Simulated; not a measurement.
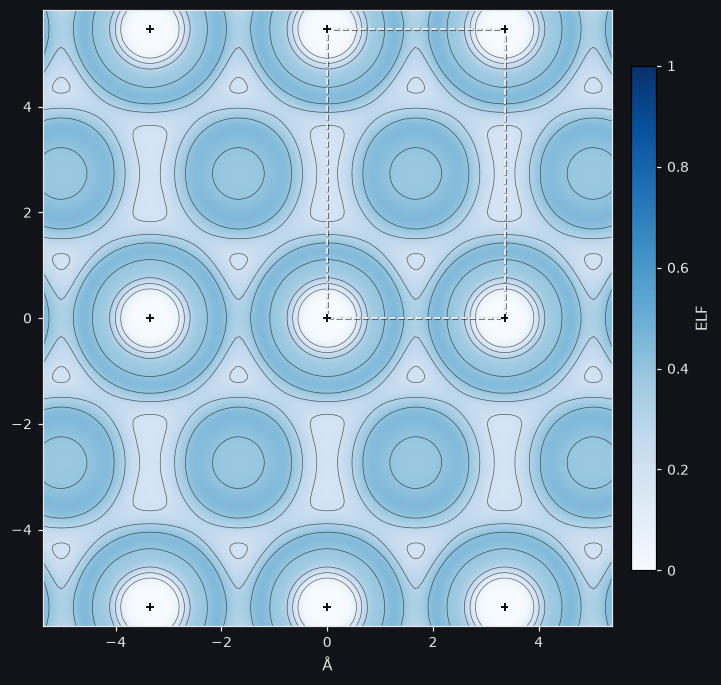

The ELF on a plane through atoms (crosses mark nuclei in the plane).

These are results of Kohn-Sham DFT of a periodic cell, PBE, built-in PAW, not measurements.

Candidates:
A. Sb, a = 3.35 Å, b = 3.35 Å, c = 5.47 Å, α = 90.00°, β = 90.00°, γ = 120.00°. Space group P6₃/mmc; a cell that goes back to a database of computed crystals (as listed there, or changed since), not necessarily the ambient phase.
B. TiO₂, a = 2.99 Å, b = 2.99 Å, c = 7.19 Å, α = 77.98°, β = 77.98°, γ = 60.00°. Space group P1; a structure from a database of computed crystals, not necessarily the ambient phase; changed on purpose from its base cell (atoms moved at random by about 0.05 A); not relaxed (largest force 1.4 eV/Å).

Question: Which candidate gave the map?

Answer: Candidate A: Sb on the (100) plane of the conventional cell, which holds Sb. Sb–Sb (3.35 Å): the ELF is about 0.35 at the midpoint.

Cost: of two timed runs behind this (PBE single point; inputs of 2 to 3 atoms), the shorter took 1.4 s of wall time and the longer 33 s, on 2 threads of Arm Neoverse V1. The hosts were shared, and the program was a development build.
